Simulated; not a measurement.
```cif
data_structure
_symmetry_space_group_name_H-M 'P 1'
_symmetry_Int_Tables_number 1
_cell_length_a 2.9487
_cell_length_b 2.9487
_cell_length_c 5.1513
_cell_angle_alpha 90.000
_cell_angle_beta 90.000
_cell_angle_gamma 90.159
_cell_volume 44.79
loop_
_atom_site_label
_atom_site_type_symbol
_atom_site_fract_x
_atom_site_fract_y
_atom_site_fract_z
_atom_site_occupancy
Cu1 Cu 0.00000 0.50000 0.00000 1
Cu2 Cu 0.50000 0.00000 0.50000 1
O1 O 0.50000 0.50000 0.25000 1
O2 O 0.50000 0.50000 0.75000 1
```

Space group Cccm; a cell that goes back to a database of computed crystals (as listed there, or changed since), not necessarily the ambient phase; computed without spin polarisation.

The calculation used DFT PBE, scalar-relativistic, plane waves, PAW.

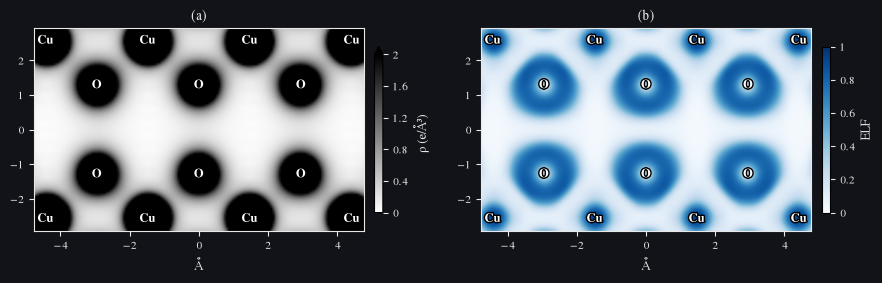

CuO. (a) valence charge density (pseudo); (b) ELF on the (100) plane of the standardised cell.

The density is the valence pseudo-density of a PAW calculation; it isn't the true density close to the nuclei.

### Read the bonding off the picture.

The section cuts through Cu and O sites.
Cu–O (1.96 Å): ρ is about 0.64 e/Å³ halfway; the ELF peaks at about 0.85 in the valence shell of O, 0.6 Å from its nucleus, and is about 0.20 at the midpoint; no shared electron pair shows on this line.
Between the atoms the lowest density in this plane is 0.03 e/Å³.
The features right at Cu lie inside the PAW spheres, where the map follows smoothed inner orbitals and isn't to be read closely.

Timing: a run of the PBE single point behind this (4 atoms in its input) needed 2 min of wall time on one thread of Arm Neoverse V1, with a peak memory of 0.9 GiB. Launch command: `dft run input.yaml --threads 1 --pin off --max-ram 2560MiB --backend cpu --events-out ev --progress --plain --runs-dir out`. The host was shared with other jobs. The program was a development build.
